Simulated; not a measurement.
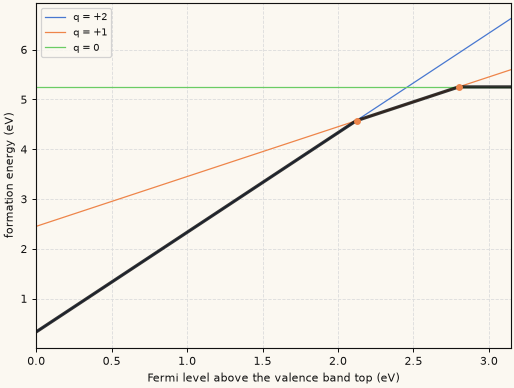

How it was computed, with an electronic-structure code: charge states of a point defect in a periodic supercell, each relaxed, energies over the elements' standard states with the Fermi level at the host's valence band top, point-charge and potential alignment terms added, no band filling term, levels over that top; plane waves with PAW datasets; energies extrapolated to zero smearing. Level: PBE, allowed.

- host atoms in supercell: 32
- wave cutoff: 420 eV
- k mesh: 2×2×2
- occupations: Gaussian
- smearing width: 0.01 eV
- k shift: (0.5, 0.5, 0.5) (mesh steps)
- start displacement: 0 Å
- defect kind: interstitial
- removed element: none
- added element: Be
- defect place: (0.25, 0.25, 0.25) (fraction of the host cell vector)
- host gap: 3.145 eV
- static dielectric xx yy zz: (7.28, 7.28, 7.28)

Cell as given: a = 3.448 Å, b = 3.448 Å, c = 3.448 Å, α = 60.00°, β = 60.00°, γ = 60.00°; 2 atoms.

Figure. Formation energy of each charge state against the Fermi level for interstitial (added Be) in BeS. The thick line follows the lowest charge state; the axis spans the host's computed gap.

The stable charge changes at 2.12 eV (+2/+1) and 2.80 eV (+1/0) above the valence band top. Of the charges run, the lowest is +2 at the valence band top, +2 at mid-gap and 0 at the conduction band bottom, 3.15 eV higher. With the Fermi level at mid-gap the formation energy is 3.5 eV against the elements' standard states.

Keep in mind: a crossing between the sampled k points may be missed; charged cell in a neutralising background; coarse k mesh; fractional moment from partly filled bands; narrow smearing for a metal; small supercell; symmetry that the supercell leaves at the site kept.

Wall-clock times: PBE single point (32 atoms), 4.5 s; PBE relaxation (3 runs, 33 atoms), 14 to 41 s each. They ran on 4 threads of Arm Neoverse V1. Launch command: `dft run input.yaml --threads 4 --pin off --max-ram 6144MiB --backend cpu --events-out ev --progress --plain --runs-dir out`. The times give a sense of scale, and aren't a controlled comparison. The machines were shared, so the times are rough. The program was a development build.
